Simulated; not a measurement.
System: Ti, space group P6/mmm (No. 191).

The given structure:
```yaml
crystal:
  lattice:
    - [4.56737, 0.00000, 0.00000]
    - [-2.28369, 3.95546, 0.00000]
    - [0.00000, 0.00000, 2.82624]
  atoms:
    - { symbol: Ti, position: [0.66667, 0.33333, 0.50000] }
    - { symbol: Ti, position: [0.33333, 0.66667, 0.50000] }
    - { symbol: Ti, position: [0.00000, 0.00000, 0.00000] }
```

Computed with an electronic-structure code: all-electron LAPW DFT, no spin polarisation; energies at scaled volumes of the given cell, shape and fractions fixed, counted from the fit's minimum, third-order Birch-Murnaghan fit. Level: PBEsol.

```tsv
setting	value
k mesh	7×7×9
occupations	Fermi–Dirac
smearing width	0.05 eV
potentials	all electron LAPW, scalar relativistic
program settings	basis error eV/atom 0.002
```

Predict the energy and pressure against volume. The volume takes the values 16.00, 16.34, 16.68, 17.02, 17.36, 17.70, 18.04 Å³/atom.

A third-order Birch–Murnaghan fit gives V0 = 16.47 Å³/atom, B0 = 120 GPa and B′ = 3.6. The energy is 5.23 meV/atom at volume 16.00 Å³/atom and 49.06 meV/atom at 18.04 Å³/atom; the lowest computed point is at volume 16.34 Å³/atom (0.38 meV/atom), and no other minimum shows. The pressure falls from 3.65 GPa at volume 16.00 Å³/atom to −9.31 GPa at 18.04 Å³/atom, and changes sign near 16.47 Å³/atom.

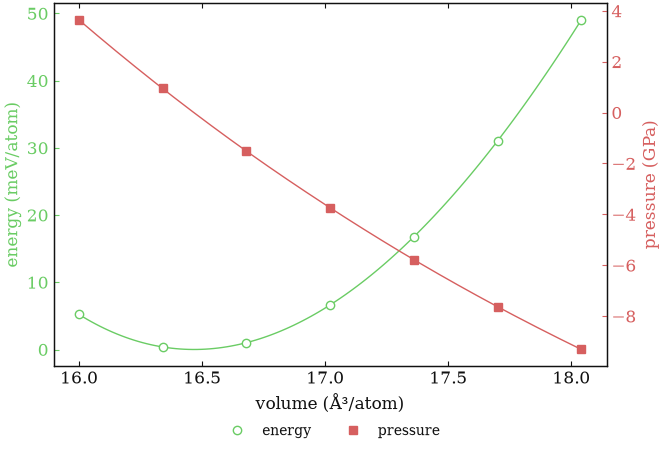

Limits of the calculation: the atomic fractions, and in a volume scan the shape, are frozen while scaling, which makes layered, chain and framework solids too stiff.

Timing: the PBEsol equation of state behind this (3 atoms in its input) took 67 s of wall time on 2 threads of AMD EPYC 7R43 (Zen 3). The host was shared, so the time is rough. The program was a development build.
